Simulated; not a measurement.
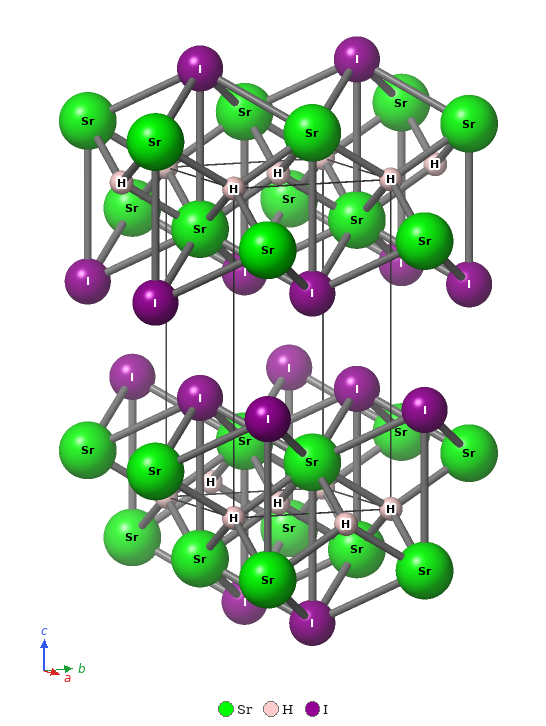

A ball-and-stick rendering, viewed slightly off an axis. Atoms at the boundary of the conventional unit cell (the box) are drawn once for each face, edge or corner they touch. Bonds that leave the box are completed with the atoms at their other ends.

SrHI, PbFCl type, space group P4/nmm (No. 129), a = 4.303 Å, b = 4.303 Å, c = 8.375 Å, α = 90.00°, β = 90.00°, γ = 90.00°. The cell started as a structure as deposited in the Crystallography Open Database. Earlier steps of the study may have refined or changed the cell and positions. It was run through an electronic-structure code as a DFT input.

This one geometry was computed with an electronic-structure code (DFT, plane waves, PAW) at six levels of theory: PBE, r2SCAN, dielectric-dependent PBE0 (fraction 1/eps_inf of PBE), LDA, HSE06 and PBE with spin-orbit coupling.

> Which level gives the highest pressure at this volume, and what does that say about its equilibrium volume?

Highest: PBE (1.0 GPa), r2SCAN (0.7 GPa), dielectric-dependent PBE0 (fraction 1/eps_inf of PBE) (0.6 GPa), HSE06 (0.6 GPa) and PBE with spin-orbit coupling (1.0 GPa), which points to the largest equilibrium volume. Lowest, with the smallest volume: LDA (-2.2 GPa). Levels within 0.5 GPa of each other can't be told apart.

> How does the band gap change with the level of theory?

LDA: a gap of 2.89 eV, indirect; PBE with spin-orbit coupling: a gap of 3.01 eV, indirect; PBE: a gap of 3.15 eV, indirect; r2SCAN: a gap of 3.71 eV, indirect; HSE06: a gap of 4.09 eV, indirect; dielectric-dependent PBE0 (fraction 1/eps_inf of PBE): a gap of 4.64 eV, indirect.

> Collect the results in a table.

| level | cutoff (eV) | k-mesh of the run's cell | gap (eV) | pressure (GPa) |
| --- | --- | --- | --- | --- |
| PBE | 420 | 6×6×4 | 3.15 | 1.0 |
| r2SCAN | 500 | 6×6×4 | 3.71 | 0.7 |
| dielectric-dependent PBE0 (fraction 1/eps_inf of PBE) | 420 | 4×4×2 | 4.64 | 0.6 |
| LDA | 420 | 6×6×4 | 2.89 | -2.2 |
| HSE06 | 420 | 4×4×2 | 4.09 | 0.6 |
| PBE with spin-orbit coupling | 420 | 6×6×4 | 3.01 | 1.0 |

Gaps are taken on the k-mesh or band path of each run.

Time and hardware: 6 timed runs behind this (inputs of 6 atoms) needed 3.7 to 48 s of wall time each (median 8.6 s), on 2 threads of AMD EPYC 7R13 (Zen 3), plus one NVIDIA H100 GPU for 3 of the runs. Among them: LDA single point, 3.7 s on 2 threads; PBE band structure, 6.6 s on 2 threads; r2SCAN single point, 7.2 s on 2 threads; HSE06 single point, 48 s on one NVIDIA H100 GPU, with 2 threads. Each time covers all that its run computed. The hosts were shared with other jobs. The program was a development build.
